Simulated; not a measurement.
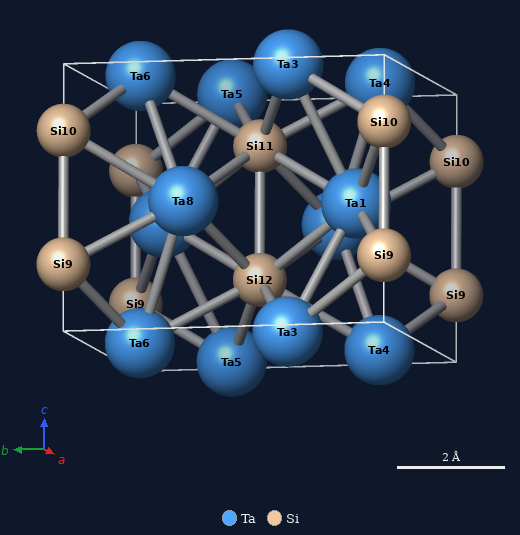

The input geometry (ball-and-stick view of the cell of the calculation, seen at an oblique angle; atoms are numbered from 1 in the order of the input).

Run report: Ta$_{2}$Si, geometry relaxation (part 1 of 2)

Ta$_{2}$Si (C2/c, 12 atoms in the cell), computed with DFT PBE, scalar-relativistic, plane waves, PAW, no spin polarisation.

The structure derives from a Materials Project entry. It belongs to a series of runs on one base structure; here: shear of c along a, cell held, atoms relaxed: +1.0 %. Figures and captions count atoms from 1; the log counts them from 0 in places.

### The input
```yaml
crystal:
  lattice:
    - [6.1926595338, 0.0, 0.0]
    - [0.0, 6.1926595338, 0.0]
    - [0.0508251112, 0.0, 5.0825111154]
  atoms:
    - { symbol: Ta, position: [0.3366840752, 0.1633159248, 0.5] }
    - { symbol: Ta, position: [0.8366840752, 0.3366840752, 0.5] }
    - { symbol: Ta, position: [0.1633159248, 0.3366840752, 0.0] }
    - { symbol: Ta, position: [0.6633159248, 0.1633159248, 0.0] }
    - { symbol: Ta, position: [0.8366840752, 0.6633159248, 0.0] }
    - { symbol: Ta, position: [0.3366840752, 0.8366840752, 0.0] }
    - { symbol: Ta, position: [0.6633159248, 0.8366840752, 0.5] }
    - { symbol: Ta, position: [0.1633159248, 0.6633159248, 0.5] }
    - { symbol: Si, position: [0.0, 0.0, 0.25] }
    - { symbol: Si, position: [0.0, 0.0, 0.75] }
    - { symbol: Si, position: [0.5, 0.5, 0.75] }
    - { symbol: Si, position: [0.5, 0.5, 0.25] }
basis:
  ecutwfc: 420
kpoints:
  mp_grid: { grid: [6, 6, 8] }
hamiltonian:
  xc: pbe
scf:
  occupations: { method: gaussian, width: 0.1 }
output:
  forces: true
  stress: true
  eigenvalues: true
relax:
  adjacent_minimum: "off"
  f_tol: 0.008
  max_steps: 40
```

Run as:
```bash
dft run input.yaml --threads 1 --pin off --max-ram 2560MiB --backend cpu --events-out ev --progress --plain --runs-dir out
```

### What the program printed
```
Warning: output.stress: scf.convergence.dr2_threshold = 6.4e-8 eV (the default of a walk held to its f_tol) is looser than the 1.2e-9 eV advised for a printed stress (1e-10 eV for each atom of the cell: 12). What an SCF threshold leaves in a stress goes as its square root, and in the free energy as the threshold itself, and one threshold admits the most on a small cell: of the crystals measured, under no hybrid functional and no lock of the moments, on runs that ended without the residual-converged pass, on stresses that held no estimate of that error, the worst erred by over 100 MPa in a component at 1e-7 eV an atom and by under 5 at 1e-10. Every solve of this run answers to scf.convergence.dr2_threshold, and the tensor of one is reported: a single SCF on the reported geometry and on this run's grids (its basis.xc_grid and basis.ecutrho_ratio typed), with scf.convergence.dr2_threshold at 1.2e-9 eV or tighter, prints it and tightens no other solve. Else set scf.convergence.dr2_threshold to 1.2e-9 eV or tighter. The threshold is an SCF's pass mark: one that does not reach it within its budget of iterations ends unconverged, or closes short of it on a stop that the run arms, and scf.convergence.dr2_threshold's page says what that costs each kind of run
Engine: dft, x86_64-unknown-linux-gnu
Pseudopotentials: kind: paw
Pseudopotential: Ta, paw, valence charge 13, recommended cutoff 420 eV (normal), Ta.paw
Pseudopotential: Si, paw, valence charge 4, recommended cutoff 420 eV (normal), Si.paw
Functional definition: PBE
  parameter kappa = 0.804
  parameter beta = 0.06672455060314922
  exchange = pbe_x(kappa = kappa, mu = beta*pi^2/3)
  correlation = pbe_c(beta = beta)
Crystal: 12 atoms, lattice volume = 194.909 Å³
Basis set: ecut = 420 eV, 3837 PW (Γ), exchange–correlation on 90×90×72 points (8 copies of the dense FFT grid, shifted against one another)
Bands: 72, of which v1, the nominal top of the filled ones, is band 60 counted from 1 (59 counted from 0)
Symmetry: 8 space group operations
Space group: C2/c (ITA 15), of the structure as read, at distance tolerance 5.8e-5 Å
k-points: 104 of 288
Non-local potential: Ta, projectors of the file, l = 0: 3, l = 1: 2, l = 2: 2, l = 3: 1
Non-local potential: Si, projectors of the file, l = 0: 2, l = 1: 2, l = 2: 2
PAW form: soft (Blöchl's): semilocal exchange-correlation on the pseudo side does not see the compensation charge
PAW one-centre angular grid: Ta, 590 points (default); XC on 64 Gauss nodes
PAW one-centre angular grid: Si, 110 points (default); XC on 64 Gauss nodes
Initial density: superposition of atomic densities (neutral atoms: chi_scale 0, normalization atom), corrected by the library's trained network
Initial wavefunctions: pseudopotential atomic-orbital guess
Functional: x = pbe(κ = 0.804, μ = 0.2195149727645171), c = pbe(β = 0.06672455060314922)
SCF iter   1: F=—  HF=-82007.988679 eV  |F-HF|=—  |Δ(HF+E_count)|=         —  Δρ=3.10e-3  dr2=1.51e-2  ethr=1.77e-3  ⟨swp⟩=6.1  Hψ=30643  notcnv=0
preconditioner: auto → Kerker (q_TF=auto, 2.516 Å⁻¹)  [metal: Δε(μ)=0.002 eV  Ē_g=5.405 eV  σ=0.100 eV  W_gap=0.01  n_scr=48 (ndim 8)  ℏωp=19.9 eV  f_vac=0.000  D(μ)=7.52/eV (n_scr^D=64)]
SCF iter   2: F=—  HF=-82007.986604 eV  |F-HF|=—  |Δ(HF+E_count)|=   2.07e-3  Δρ=1.92e-3  dr2=6.71e-3  ethr=1.26e-5  ⟨swp⟩=2.0  Hψ=13724  notcnv=0
SCF iter   3: F=—  HF=-82007.986047 eV  |F-HF|=—  |Δ(HF+E_count)|=   5.57e-4  Δρ=3.10e-4  dr2=3.02e-4  ethr=5.59e-6  ⟨swp⟩=2.0  Hψ=9818  notcnv=0
SCF iter   4: F=—  HF=-82007.985971 eV  |F-HF|=—  |Δ(HF+E_count)|=   7.66e-5  Δρ=1.36e-4  dr2=5.22e-5  ethr=2.51e-7  ⟨swp⟩=2.0  Hψ=9751  notcnv=0
iter 5 did not close the SCF: its close was put off for the readings that it lacked (scf_convergence_deferred on its scf_iter line)
SCF iter   5: F=-82007.985960 eV  HF=-82007.985960 eV  |F-HF|=2.11e-7  |Δ(HF+E_count)|=   1.01e-5  Δρ=1.50e-5  dr2=4.60e-7  ethr=4.35e-8  ⟨swp⟩=2.0  Hψ=9962  notcnv=0
SCF iter   6: F=-82007.985960 eV  HF=-82007.985960 eV  |F-HF|=1.70e-9  |Δ(HF+E_count)|=   2.59e-8  Δρ=2.27e-6  dr2=7.36e-9  ethr=3.83e-10  ⟨swp⟩=7.9  Hψ=29331  notcnv=0
SCF 1 converged in 6 iterations: F = -82007.985960 eV  dr2 = 7.36e-9
  greatest PAW one-centre occupation: 0.999 electrons in one spin orbital (limit 2), on the Ta atom at site 7 (counted from 0), in its partial waves of l = 0
relax step   1: F+E_penalty+E_count = -82007.98596046 eV  Δ(F+E_penalty+E_count) = +0.000e0 eV  max|allowed force component| = 4.172e-2 eV/Å  Δτ_max = 0.0000 Å  (6 SCF iters, dr2 threshold 1.60e-6 eV, accepted)
Initial density: handed on by an earlier stage of this run
Initial wavefunctions: those handed on with the density
iter 1 solved again at ethr=3.14e-6 eV; its pass at ethr=3.10e-3 eV (dr2=3.77e-3 eV) is discarded
SCF iter   1: F=—  HF=-82007.986562 eV  |F-HF|=—  |Δ(HF+E_count)|=         —  Δρ=1.19e-3  dr2=3.53e-3  ethr=3.14e-6  ⟨swp⟩=2.0  Hψ=20753  notcnv=0  defer=343
preconditioner: auto → Kerker (q_TF=auto, 2.516 Å⁻¹)  [metal: Δε(μ)=0.001 eV  Ē_g=5.395 eV  σ=0.100 eV  W_gap=0.01  n_scr=48 (ndim 8)  ℏωp=19.9 eV  f_vac=0.000  D(μ)=7.55/eV (n_scr^D=64)]
SCF iter   2: F=—  HF=-82007.986006 eV  |F-HF|=—  |Δ(HF+E_count)|=   5.56e-4  Δρ=7.20e-4  dr2=1.43e-3  ethr=2.94e-6  ⟨swp⟩=1.0  Hψ=7031  notcnv=0  defer=343
SCF iter   3: F=—  HF=-82007.985632 eV  |F-HF|=—  |Δ(HF+E_count)|=   3.75e-4  Δρ=8.19e-5  dr2=8.82e-6  ethr=1.19e-6  ⟨swp⟩=2.0  Hψ=9769  notcnv=0  defer=343
SCF iter   4: F=—  HF=-82007.985611 eV  |F-HF|=—  |Δ(HF+E_count)|=   2.00e-5  Δρ=9.83e-6  dr2=1.65e-7  ethr=7.35e-9  ⟨swp⟩=2.5  Hψ=12514  notcnv=0  defer=343
SCF iter   5: F=-82007.985611 eV  HF=-82007.985611 eV  |F-HF|=1.48e-9  |Δ(HF+E_count)|=   1.41e-8  Δρ=2.23e-6  dr2=7.81e-9  ethr=9.07e-11  ⟨swp⟩=10.5  Hψ=30655  notcnv=0
SCF 2 converged in 5 iterations: F = -82007.985611 eV  dr2 = 7.81e-9
relax step   2: F+E_penalty+E_count = -82007.98561145 eV  Δ(F+E_penalty+E_count) = +3.490e-4 eV  max|allowed force component| = 6.682e-2 eV/Å  Δτ_max = 0.0108 Å  (5 SCF iters, dr2 threshold 1.09e-7 eV, rejected (line search))
SCF iter   1: F=—  HF=-82007.987278 eV  |F-HF|=—  |Δ(HF+E_count)|=         —  Δρ=6.28e-4  dr2=1.09e-3  ethr=7.42e-6  ⟨swp⟩=2.1  Hψ=12470  notcnv=0  defer=5
preconditioner: auto → Kerker (q_TF=auto, 2.516 Å⁻¹)  [metal: Δε(μ)=0.000 eV  Ē_g=5.395 eV  σ=0.100 eV  W_gap=0.00  n_scr=48 (ndim 8)  ℏωp=19.9 eV  f_vac=0.000  D(μ)=7.56/eV (n_scr^D=64)]
SCF iter   2: F=—  HF=-82007.987111 eV  |F-HF|=—  |Δ(HF+E_count)|=   1.66e-4  Δρ=3.78e-4  dr2=4.43e-4  ethr=9.12e-7  ⟨swp⟩=1.0  Hψ=8632  notcnv=0  defer=5
SCF iter   3: F=—  HF=-82007.986982 eV  |F-HF|=—  |Δ(HF+E_count)|=   1.29e-4  Δρ=4.24e-5  dr2=2.49e-6  ethr=3.70e-7  ⟨swp⟩=2.0  Hψ=9863  notcnv=0  defer=5
SCF iter   4: F=—  HF=-82007.986962 eV  |F-HF|=—  |Δ(HF+E_count)|=   1.99e-5  Δρ=6.13e-6  dr2=6.04e-8  ethr=8.33e-11  ⟨swp⟩=9.4  Hψ=38200  notcnv=0
SCF iter   5: F=-82007.986962 eV  HF=-82007.986962 eV  |F-HF|=3.93e-10  |Δ(HF+E_count)|=   1.13e-8  Δρ=1.24e-6  dr2=2.17e-9  ethr=5.03e-11  ⟨swp⟩=2.0  Hψ=25879  notcnv=0
SCF 3 converged in 5 iterations: F = -82007.986962 eV  dr2 = 2.17e-9
relax step   3: F+E_penalty+E_count = -82007.98696228 eV  Δ(F+E_penalty+E_count) = -1.002e-3 eV  max|allowed force component| = 1.392e-2 eV/Å  Δτ_max = 0.0052 Å  (5 SCF iters, accepted)
SCF iter   1: F=—  HF=-82007.987012 eV  |F-HF|=—  |Δ(HF+E_count)|=         —  Δρ=4.76e-5  dr2=4.47e-6  ethr=1.53e-7  ⟨swp⟩=2.0  Hψ=12465  notcnv=0
preconditioner: auto → Kerker (q_TF=auto, 2.516 Å⁻¹)  [metal: Δε(μ)=0.000 eV  Ē_g=5.395 eV  σ=0.100 eV  W_gap=0.00  n_scr=48 (ndim 8)  ℏωp=19.9 eV  f_vac=0.000  D(μ)=7.57/eV (n_scr^D=64)]
SCF iter   2: F=—  HF=-82007.986990 eV  |F-HF|=—  |Δ(HF+E_count)|=   2.22e-5  Δρ=2.93e-5  dr2=1.83e-6  ethr=3.72e-9  ⟨swp⟩=1.9  Hψ=9888  notcnv=0
SCF iter   3: F=-82007.986989 eV  HF=-82007.986989 eV  |F-HF|=8.44e-10  |Δ(HF+E_count)|=   4.22e-7  Δρ=2.45e-6  dr2=5.01e-9  ethr=5.33e-11  ⟨swp⟩=6.6  Hψ=32855  notcnv=0
SCF 4 converged in 3 iterations: F = -82007.986989 eV  dr2 = 5.01e-9
relax step   4: F+E_penalty+E_count = -82007.98698937 eV  Δ(F+E_penalty+E_count) = -2.709e-5 eV  max|allowed force component| = 1.314e-4 eV/Å  Δτ_max = 0.0010 Å  (3 SCF iters, accepted)
```

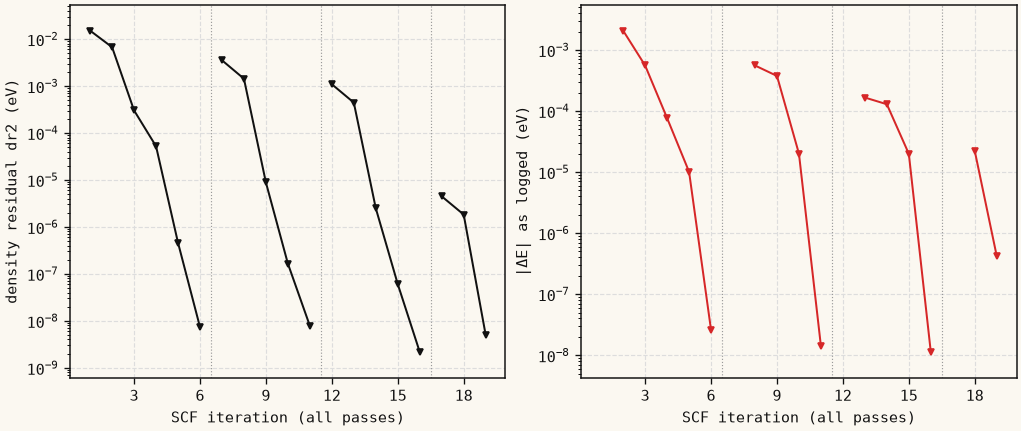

Convergence of the self-consistent field: density residual dr2 and size of the energy change against the SCF iteration. The dotted lines part the SCF passes of the relaxation: geometry steps, rejected trials and re-solves on a re-selected basis. The passes take 6, 5, 5 and 3 iterations.

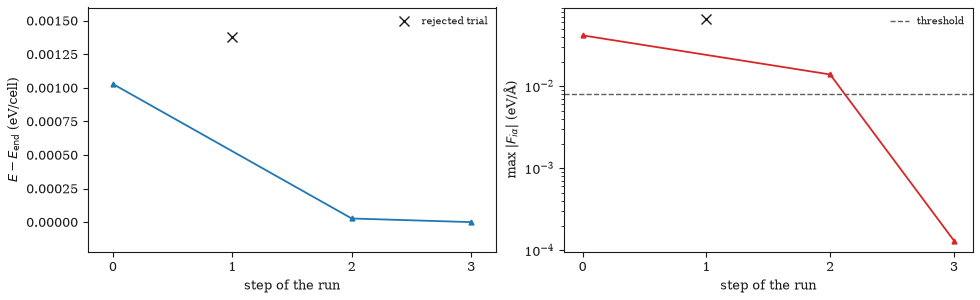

Progress of the relaxation, step by step (the first geometry is step 0 here and step 1 in the log). The largest moves, 0.005 Å, are those of 12 atoms (Ta1, Ta2, Ta3, Ta4 and others). By element the largest moves are Ta 0.005 Å, Si 0.005 Å. The cell doesn't change. Among the contacts that change: Ta1–Ta3 2.951 → 2.961 Å. The space group stays C2/c (No. 15). Over 3 geometry steps the energy falls by 1.0 meV per cell of the calculation. Largest force component: 0.042 eV/Å at the start, 0.00013 eV/Å at the end. The line search rejected the trial step at point 1 (counted from 0) and went back. (Atoms are counted from 1 in the order of the input.)

```
SCF converged after 3 iterations
Free energy (F): -82007.986989 eV
Harris-Foulkes:  -82007.986989 eV  (|F-HF|=8.44e-10)
Internal energy: -82007.949160 eV  (E = F + TS)
E sigma→0 (E₀):  -82007.968075 eV
Entropy (-TS):   -0.037829 eV (-3.152 meV/atom)
Fermi energy:    17.333051 eV
--- Per-component energies (eV) ---
  E_band       = -864.459860
  E_kinetic    = 3102.031322
  E_local      = -5030.011996  (includes V_loc(G=0)·N_el)
  E_nonlocal   = 215.341387
  E_hartree    = 1797.422968
  E_xc         = -1977.834231
  E_vxc        = -1831.888517  (∫ρ·V_xc dr)
  E_paw        = -69224.347723  (= ΣΔE_a)
  E_vpaw       = -914.780474  (= ΣTr[D̂ρ^β])
  E_aug_tail   = 0.001197  (compensation charges beyond the density's cutoff)
  E_ewald      = -10890.552084
  E_smearing   = -0.037829  (= −TS)
  E_closure    = -0.000000  (closes the sum)
  Σ components = -82007.986989   (vs F -82007.986989, Δ=0.00e0)
--- Forces (eV/Å), atoms counted from 1 ---
  atom   1  Ta    -0.00005300     0.00013137    -0.00005590
  atom   2  Ta    -0.00005300    -0.00013137    -0.00005590
  atom   3  Ta     0.00005300    -0.00013137     0.00005590
  atom   4  Ta     0.00005300     0.00013137     0.00005590
  atom   5  Ta    -0.00005300     0.00013137    -0.00005590
  atom   6  Ta    -0.00005300    -0.00013137    -0.00005590
  atom   7  Ta     0.00005300    -0.00013137     0.00005590
  atom   8  Ta     0.00005300     0.00013137     0.00005590
  atom   9  Si    -0.00000000    -0.00002998    -0.00000000
  atom  10  Si    -0.00000000     0.00002998     0.00000000
  atom  11  Si    -0.00000000    -0.00002998    -0.00000000
  atom  12  Si    -0.00000000     0.00002998     0.00000000
  max |Σ_I F_I| component: 3.47e-18 eV/Å
--- Stress (GPa, compression-positive) ---
       -0.023300       0.000000      -1.285137
        0.000000      -0.009580       0.000000
       -1.285136       0.000000       0.082857
  P = ⅓ Tr σ = 0.0167 GPa (0.167 kbar)
--- Band table (eV; the first three rows and the last of 104) ---
```

Time and hardware: the PBE relaxation behind this (12 atoms in its input) took 6.9 min of wall time on one thread of AMD EPYC 7R43 (Zen 3), with a peak memory of 1.2 GiB. The host was shared, so the time is rough. The program was a development build.
